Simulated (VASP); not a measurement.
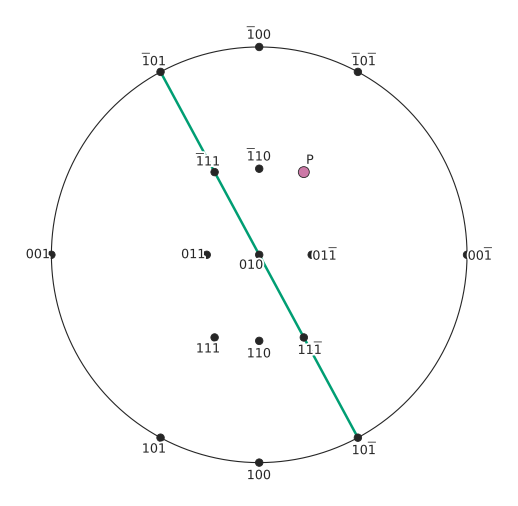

Crystal: BiClO, the end point of a relaxation with VASP Kohn-Sham DFT of a periodic cell, revPBE with D3(BJ), VASP PAW PBE potentials, recommended in VASP 6.6.1. Stereographic projection of plane normals (upper hemisphere) centred on (0 1 0). Geometry calculated from the standardised cell; symmetry tolerance 0.002 Å.

a = 3.909 Å, b = 3.909 Å, c = 7.246 Å, α = 90.00°, β = 90.00°, γ = 90.00°.

> Index the pole marked P.

P is (−1 1 −1), 48.6° from the centre.

> Which zone does the coloured great circle trace?

The zone [1 0 1]: its poles satisfy h + l = 0.

> What is the angle between the normals of (1 0 0) and (1 1 1), and what are their d_hkl = 1/|g|?

48.6°; d = 3.909 Å and 2.583 Å.

The revPBE+D3(BJ) cell relaxation behind this (6 atoms in its input) needed 9.2 min of wall time on one MPI rank of AMD EPYC 9R14 (Zen 4). Launch command: `mpirun -np 1 vasp_std > vasp.out`. The host was shared with other jobs.
